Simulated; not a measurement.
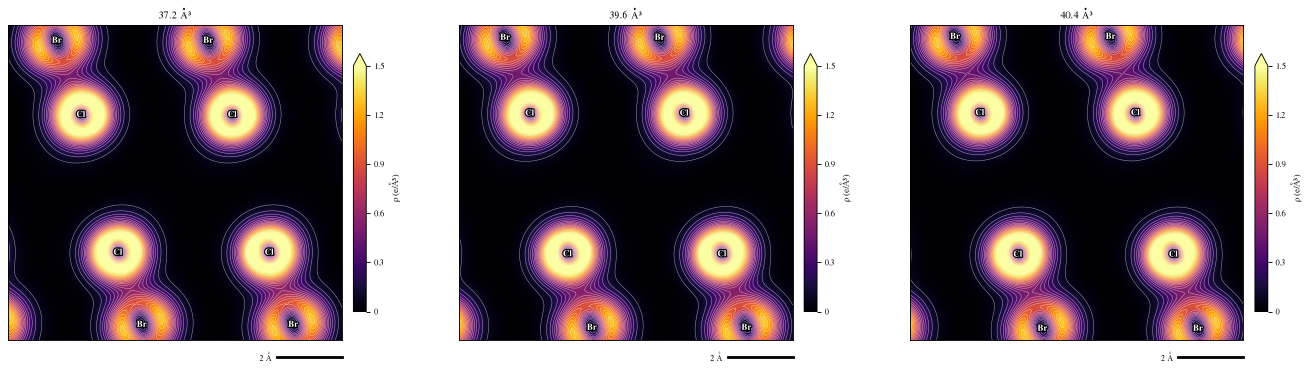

BrCl. The valence charge density (pseudo) of cells scaled evenly to different volumes (given per atom above each panel), on the (011̄) plane of each (indices in the axes of the cell below), at one length scale and on one colour scale.

A structure from a database of computed crystals, not necessarily the ambient phase.

Level of theory: Kohn-Sham DFT of a periodic cell, PBE, built-in PAW.

Core electrons are frozen (PAW), and the valence fields are smoothed inside the atomic spheres.

The largest cell:

```yaml
crystal:
  lattice:
    - [4.05220, -2.53173, 0.00000]
    - [4.05220, 2.53173, 0.00000]
    - [0.00000, 0.00000, 7.87292]
  atoms:
    - { symbol: Br, position: [0.99386, 0.00614, 0.12652] }
    - { symbol: Br, position: [0.00614, 0.99386, 0.62652] }
    - { symbol: Cl, position: [0.28251, 0.71749, 0.87348] }
    - { symbol: Cl, position: [0.71749, 0.28251, 0.37348] }
```

| volume (Å³/atom) | Br–Cl contact in the plane (Å) | ρ at its midpoint (e/Å³) | pressure (GPa) | gap on the mesh (eV) | 
| --- | --- | --- | --- | --- |
| 37.22 | 2.331 | 0.602 | 1.6 | 1.98 | 
| 38.80 | 2.364 | ? | ? | ? | 
| 39.59 | 2.380 | 0.549 | 0.0 | 1.80 | 
| 40.38 | 2.396 | 0.533 | −0.5 | 1.75 | 

Question: Estimate the missing row, and compare with the calculation.

Answer: Over the known rows ln ρ falls by 1.87 per Å of Br–Cl distance (a least-squares line), which gives 0.566 e/Å³ at 2.364 Å; the calculation gives 0.566 e/Å³. For the pressure, a straight line in volume between the neighbouring rows gives 0.5 GPa; the calculation gives 0.4. For the gap on the mesh, a straight line in volume between the neighbouring rows gives 1.86 eV; the calculation gives 1.86.

Cost: 4 timed runs behind this (PBE single point; inputs of 4 atoms) took 4.9 to 5.1 s of wall time each, on 2 threads of Arm Neoverse V2. Launch command: `dft run input.yaml --threads 2 --pin off --max-ram 5120MiB --backend cpu --events-out ev --progress --plain --runs-dir out`. The hosts were shared, so the times are rough. The program was a development build.
